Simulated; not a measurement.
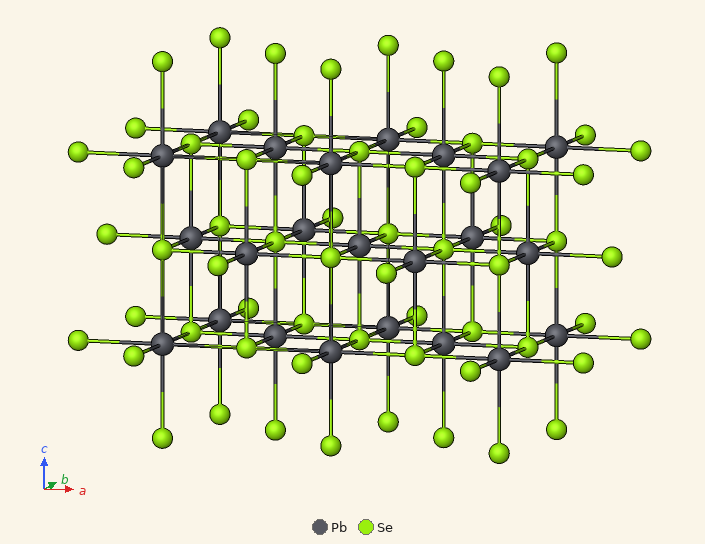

Shown here is a ball-and-stick view of the crystal, taken slightly off an axis. A block of 2×1×1 cells is shown, with one conventional unit cell in solid outline. Some neighbours outside the box are added.

PbSe, space group Fmmm (No. 69), a = 5.91 Å, b = 6.12 Å, c = 6.34 Å, α = 90.00°, β = 90.00°, γ = 90.00°.

Run with DFT PBE, scalar-relativistic, plane waves, PAW and these settings: plane waves up to 420 eV, k-points about 0.18 Å⁻¹ apart, Gaussian smearing of 0.03 eV, no spin polarisation.

### Predict the gap.

A semiconductor at this level, with a gap of 0.18 eV on the k-mesh (the true edges may lie between mesh points, so the gap can be somewhat smaller).

### Give the pressure and its sign.

The computed pressure is 3.0 GPa (compressed: it would expand). The stress isn't hydrostatic: its largest component is 7.8 GPa in size.

The initial geometry was a structure as deposited in the Crystallography Open Database. The cell was then strained or its atoms displaced on purpose. It was the input of a calculation with the program.

The PBE single point behind this (2 atoms in its input) took 12 s of wall time on one thread of Arm Neoverse V1, with a peak memory of 0.42 GiB. The command was `dft run input.yaml --threads 1 --pin off --max-ram 2560MiB --backend cpu --events-out ev --progress --plain --runs-dir out`. The host was shared, and the program was a development build.
